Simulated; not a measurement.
# Energy of Cu along a strain of the cell

System: Cu (Fmmm, 1 atom in the cell).
Method: DFT r2SCAN, scalar-relativistic, plane waves, PAW, no spin polarisation.

The 5 runs differ only in the geometry, by a strain of the cell at fixed fractional positions. Against run 3, the strain is εxx = −0.01 η, εxy = η and εyy = −0.01 η. The structure derives from a Materials Project entry.

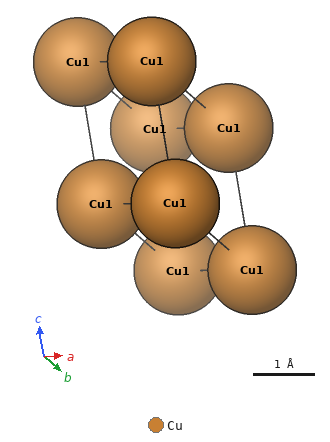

Figure 1. The structure of run 3 (spheres-only view of the cell of the calculation, seen at an oblique angle; atoms are numbered from 1 in the order of the input).

### Input of run 3
```yaml
crystal:
  lattice:
    - [-1.4247584035, 1.4247584035, 1.37608145]
    - [1.4247584035, -1.4247584035, 1.37608145]
    - [1.4608282365, 1.4608282365, -1.37608145]
  atoms:
    - { symbol: Cu, position: [0.0, 0.0, 0.0] }
basis:
  ecutwfc: 500
kpoints:
  mp_grid: { grid: [24, 24, 24] }
hamiltonian:
  xc: r2scan
scf:
  occupations: { method: gaussian, width: 0.15 }
output:
  forces: true
  stress: true
  eigenvalues: true
```

Command:
```bash
dft run input.yaml --threads 1 --pin off --max-ram 2560MiB --backend cpu --events-out ev --progress --plain --runs-dir out
```

Lattice vectors (Å) and fractional positions of run 3:
```
  -1.424758    1.424758    1.376081
   1.424758   -1.424758    1.376081
   1.460828    1.460828   -1.376081
Cu  0.000000  0.000000  0.000000
```

Run 4 differs from it as follows:
```diff
-    - [-1.4247584035, 1.4247584035, 1.37608145]
-    - [1.4247584035, -1.4247584035, 1.37608145]
-    - [1.4608282365, 1.4608282365, -1.37608145]
+    - [-1.3977060288, 1.3977060288, 1.37608145]
+    - [1.3977060288, -1.3977060288, 1.37608145]
+    - [1.4878806112, 1.4878806112, -1.37608145]
```

### Results, with one run withheld

```csv
run,strain parameter η (%),"free energy per atom, from the lowest run given (meV)",pressure (GPa)
1,−6.2510,40.97,2.43
2,−0.6251,0.00,0.32
3,0.0000,1.89,0.42
4,1.8753,?,?
5,3.1255,31.03,1.92
```

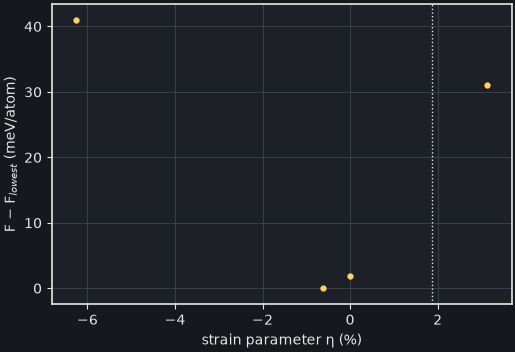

Figure 2. Free energy per atom of the runs given; the dotted line marks run 4.

Fit the runs given and predict run 4.

A quadratic polynomial in the coordinate, fitted to the 4 runs given, misses them by at most 0.02 meV per atom. With x = η + 0.9376, it reads F = −0.49925 + 1.0149 x + 1.6599 x² (meV per atom). At run 4 it gives 15.49 meV per atom, and the run itself gives 15.34. The fit has its minimum at η = −1.2433 %.

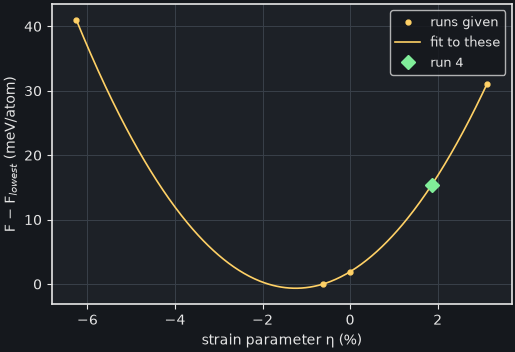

Figure 3. The fit and the withheld run.

### Output, shortened to warnings, some set-up lines, iterations and results (run 4)
```
Basis set: ecut = 500 eV, 305 PW (Γ), exchange–correlation on 72×72×80 points (64 copies of the dense FFT grid, shifted against one another)
Symmetry: 8 space group operations
k-points: 1963 of 13824
Initial density: superposition of atomic densities (neutral atoms: chi_scale 0, normalization atom), corrected by the library's trained network
[...]
SCF iter   1: F=—  HF=-6631.205541 eV  |F-HF|=—  |Δ(HF+E_count)|=         —  Δρ=3.98e-2  dr2=9.89e-2  dr2_τ=7.33e-4  ethr=1.77e-3  ⟨swp⟩=5.0  Hψ=135369  notcnv=0
SCF iter   2: F=—  HF=-6631.216123 eV  |F-HF|=—  |Δ(HF+E_count)|=   1.06e-2  Δρ=3.86e-2  dr2=9.18e-2  dr2_τ=1.06e-3  ethr=5.20e-4  ⟨swp⟩=2.3  Hψ=62780  notcnv=0  defer=779
SCF iter   3: F=—  HF=-6631.187296 eV  |F-HF|=—  |Δ(HF+E_count)|=   2.88e-2  Δρ=4.45e-3  dr2=1.29e-3  dr2_τ=9.58e-6  ethr=4.83e-4  ⟨swp⟩=2.1  Hψ=46168  notcnv=0  defer=779
SCF iter   4: F=—  HF=-6631.187209 eV  |F-HF|=—  |Δ(HF+E_count)|=   8.73e-5  Δρ=3.65e-4  dr2=1.27e-5  dr2_τ=5.55e-7  ethr=6.78e-6  ⟨swp⟩=1.4  Hψ=33686  notcnv=0  defer=779
SCF iter   5: F=—  HF=-6631.187215 eV  |F-HF|=—  |Δ(HF+E_count)|=   5.68e-6  Δρ=1.68e-4  dr2=1.46e-6  dr2_τ=4.39e-8  ethr=6.70e-8  ⟨swp⟩=2.2  Hψ=36358  notcnv=0  defer=779
SCF iter   6: F=—  HF=-6631.187218 eV  |F-HF|=—  |Δ(HF+E_count)|=   2.90e-6  Δρ=4.39e-5  dr2=1.42e-7  dr2_τ=1.77e-9  ethr=7.70e-9  ⟨swp⟩=2.0  Hψ=37650  notcnv=0  defer=779
SCF iter   7: F=-6631.187218 eV  HF=-6631.187218 eV  |F-HF|=1.18e-9  |Δ(HF+E_count)|=   2.23e-8  Δρ=4.60e-6  dr2=1.15e-9  dr2_τ=3.36e-11  ethr=5.26e-10  ⟨swp⟩=5.8  Hψ=116870  …
SCF 1 converged in 7 iterations: F = -6631.187218 eV  dr2 = 1.15e-9
SCF converged after 7 iterations
Free energy (F): -6631.187218 eV
Harris-Foulkes:  -6631.187218 eV  (|F-HF|=1.18e-9)
Internal energy: -6631.183815 eV  (E = F + TS)
E sigma→0 (E₀):  -6631.185516 eV
Entropy (-TS):   -0.003402 eV (-3.402 meV/atom)
Fermi energy:    17.245700 eV
--- Per-component energies (eV) ---
  E_band       = -375.066393
  E_kinetic    = 300.063409
  E_local      = -4006.239858  (includes V_loc(G=0)·N_el)
  E_nonlocal   = 395.646792
  E_hartree    = 1771.401625
  E_xc         = -83.914777
  E_vxc        = -124.842545  (∫ρ·V_xc dr)
  E_paw        = -1678.325808  (= ΣΔE_a)
  E_vpaw       = -491.486864  (= ΣTr[D̂ρ^β])
  E_aug_tail   = 0.000149  (compensation charges beyond the density's cutoff)
  E_vtau       = 8.986377  (kinetic-family band-sum trace: ∫τ·v_τ [+ j·A + Jᵃ·Aᵃ] dr)
  E_ewald      = -3329.514239
  E_core_change = -0.301108  (= ΣΔE_core)
  E_smearing   = -0.003402  (= −TS)
  E_closure    = 0.000000  (closes the sum)
  Σ components = -6631.187218   (vs F -6631.187218, Δ=0.00e0)
--- Forces (eV/Å), atoms counted from 1 ---
  atom   1  Cu     0.00000000     0.00000000     0.00000000
  max |Σ_I F_I| component: 3.08e-33 eV/Å
--- Stress (GPa, compression-positive) ---
        0.938029      -7.214362       0.000000
       -7.214362       0.938029      -0.000000
       -0.000000      -0.000000       1.474865
  P = ⅓ Tr σ = 1.1170 GPa (11.170 kbar)
```

Cost: 5 timed runs behind this (r2SCAN single point) took 27 to 31 s of wall time each (median 29 s), on one thread of Intel Xeon at 2.7 GHz. The hosts were shared, so the times are rough. The program was a development build.
